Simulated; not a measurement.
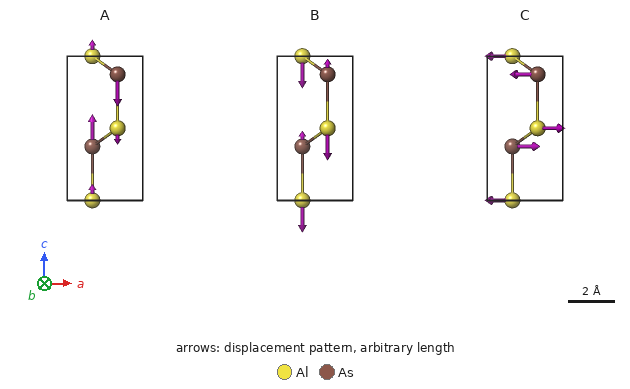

Three optical modes of crystalline AlAs relaxed at 8 GPa at the zone centre, in no order (one member of each degenerate set). The purple arrows are the displacements of the atoms (eigenvector over the root of the mass), of arbitrary overall length and sign. Style: ball-and-stick. Shown: the cell of the calculation, along the b axis.

Level of theory: DFT LDA, scalar-relativistic, plane waves, PAW. Set-up: plane-wave cutoff 420 eV; k-point mesh 12 × 12 × 4; occupations fixed; target pressure 8 GPa; no spin polarisation.

Frequencies are those without the non-analytic (LO–TO) term.

Rank the modes by frequency, softest first.

Answer. C (54 cm⁻¹), A (226 cm⁻¹), B (393 cm⁻¹). C, E₂: All motion is along a; atoms of one kind move against one another, with no net shift of any sublattice; the Al–As bond lengths don't change to first order, so for these it is a bending, tilting or sliding motion; the kinetic energy is shared as As 74 %, Al 26 %. A, B₁: All motion is along c; atoms of one kind move against one another, with no net shift of any sublattice; the kinetic energy is shared as As 95 %, Al 5 %. B, A₁: The Al sublattice moves against the As sublattice, along c; it stretches short Al–As bonds (2.37 Å); the kinetic energy is shared as Al 74 %, As 26 %.

The LDA phonon run behind this took 6.2 min of wall time on one thread of Arm Neoverse V1, with a peak memory of 1.4 GiB. Launch command: `dft run input.yaml --threads 1 --pin off --max-ram 3072MiB --backend cpu --events-out ev --progress --plain --runs-dir out`. The host was shared, so the time is rough. The program was a development build.
